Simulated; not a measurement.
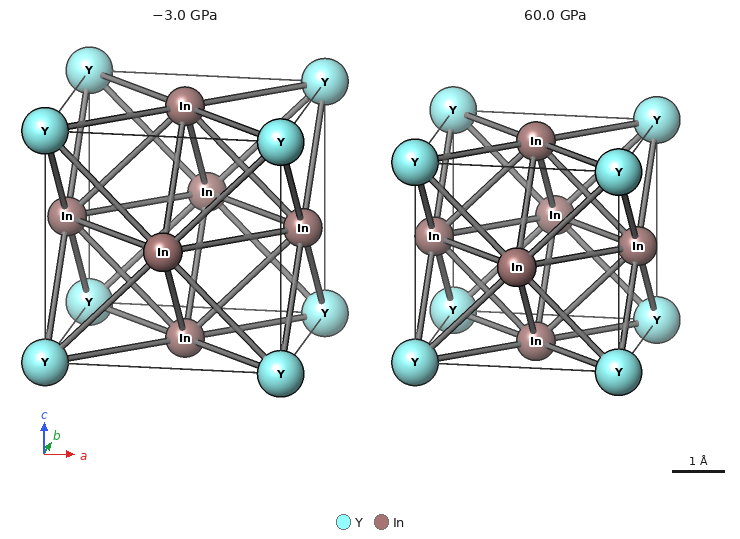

Crystalline YIn3 (set up in Pm-3m), relaxed (cell and atoms) at several target pressures. The picture shows the first and the last member. The picture is a ball-and-stick view of the cell of the calculation, seen slightly off an axis.

Computed with an electronic-structure code: DFT PBEsol, scalar-relativistic, plane waves, PAW. Settings: plane-wave cutoff 420 eV; k-point mesh 10 × 10 × 10; occupations gaussian; smearing width 0.1 eV; no spin polarisation; cell and atoms relaxed; force threshold 0.008 eV/Å.

```tsv
pressure (GPa)	volume (Å³/atom)	a (Å)
−3.0	25.095	4.647
0.0	23.781	4.565
3.0	22.774	4.500
8.0	21.504	4.414
15.0	?	?
30.0	18.319	4.185
60.0	16.174	4.014
```

Fill in the missing row.

Murnaghan's form V = V₀(1 + B′P/B₀)^(−1/B′), with V₀ = 23.781 Å³ from the row at zero pressure, fits the other rows with B₀ = 63.4 GPa and B′ = 4.15 (largest miss 0.028 Å³). At 15.0 GPa it gives 23.781 × (1 + 4.15 × 15.0/63.4)^(−1/4.15) = 20.167 Å³ per atom. The calculation gives 20.211 Å³/atom (a = 4.324 Å). The estimate is 0.044 Å³/atom too low. From the first member to the last: In–Y 3.286 → 2.839 Å, In–In 3.286 → 2.839 Å.

The whole series:

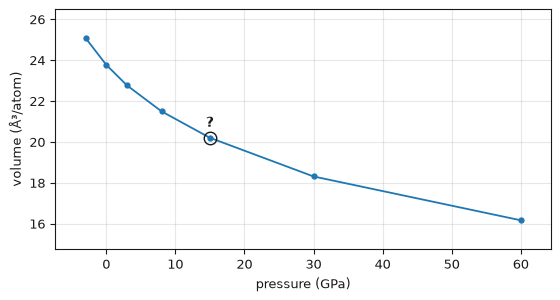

Whether another phase lies lower wasn't checked.

Timing: 7 of the runs behind this (inputs of 4 atoms) took 15 to 38 s of wall time each (median 18 s), on one thread of Arm Neoverse V1 or Intel Xeon 6975P-C (Granite Rapids). For example: PBEsol cell relaxation, 38 s. Launch command: `dft run input.yaml --threads 1 --pin off --max-ram 2560MiB --backend cpu --events-out ev --progress --plain --runs-dir out`. The hosts were shared, and the program was a development build.
